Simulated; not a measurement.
Consider Cu.

The calculation's input:

```
crystal:
  lattice:
    - [2.5340966698, -0.0126704833, 0.0]
    - [-1.2780212954, 2.2009273334, 0.0]
    - [0.0, 0.0, 4.112571]
  atoms:
    - { symbol: Cu, position: [0.6666666667, 0.3333333333, 0.75] }
    - { symbol: Cu, position: [0.3333333333, 0.6666666667, 0.25] }
hamiltonian:
  xc: pbesol
  pseudopotentials: { kind: paw }
kpoints:
  mp_grid: { grid: [10, 10, 6] }
  band_path:
    path:
      - [[0.0, 0.0, 0.0], [-0.5, 0.5, 0.0], [-0.6666333317, 0.330429698, 0.0], [-0.5, 0.0, 0.0], [-0.5, 0.0, -0.5], [-0.3333666683, -0.330429698, -0.5], [0.0, -0.5, -0.5], [0.0, -0.5, 0.0], [-0.3333666683, -0.330429698, 0.0]]
      - [[-0.6666333317, 0.330429698, -0.5], [-0.5, 0.5, -0.5], [0.0, 0.0, -0.5]]
      - [[-0.5, 0.5, 0.0], [-0.5, 0.5, -0.5]]
    npoints: 14
scf:
  occupations: { method: fermi_dirac, width: 0.05 }
  n_extra_bands: 6
output:
  forces: true
  stress: true
  eigenvalues: true
  fatbands: false
  write_density: true
  write_potential: true
  elf: true
  volumetric_format: npy
```

Launched as:

```sh
dft run input.yaml --threads 2 --pin off --max-ram 5632MiB --backend cpu --events-out ev --progress --plain --runs-dir out
```

Below, planes, directions and counts refer to the standardised cell (a = 2.55 Å, b = 4.37 Å, c = 4.11 Å, α = 90.00°, β = 90.00°, γ = 89.71°).

Space group P2₁/m; a cell that goes back to a database of computed crystals (as listed there, or changed since), not necessarily the ambient phase.

Computed with Kohn-Sham DFT of a periodic cell, PBEsol, built-in PAW.

### Predict the valence pseudo-density and electron localisation function between the atoms.

Cu–Cu (2.52 Å): ρ at the midpoint is about 0.29 e/Å³; the ELF is about 0.20 at the midpoint: no localised pair shows between them.

### Does the calculation make it a metal, or give it a gap?

It is metallic or semimetallic at this level of theory: no gap opens.

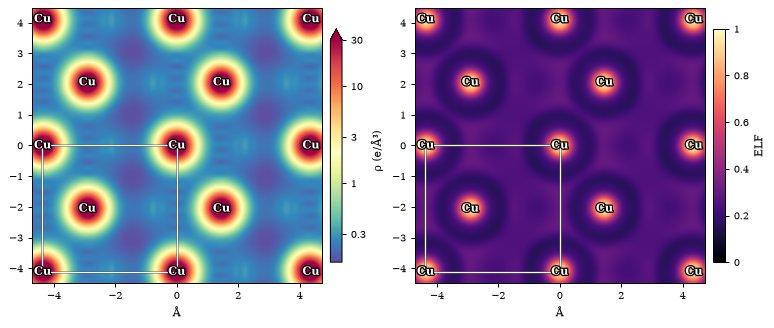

Computed valence pseudo-density and electron localisation function on the (100) plane of the standardised cell, in this order. 

The density is the valence pseudo-density of a PAW calculation; it isn't the true density close to the nuclei.

Timing: the PBEsol band structure behind this (2 atoms in its input) took 5.8 s on 2 threads of Intel Xeon Platinum 8259CL (Skylake/Cascade Lake), with a peak memory of 0.44 GiB. The host was shared with other jobs. The program was a development build.
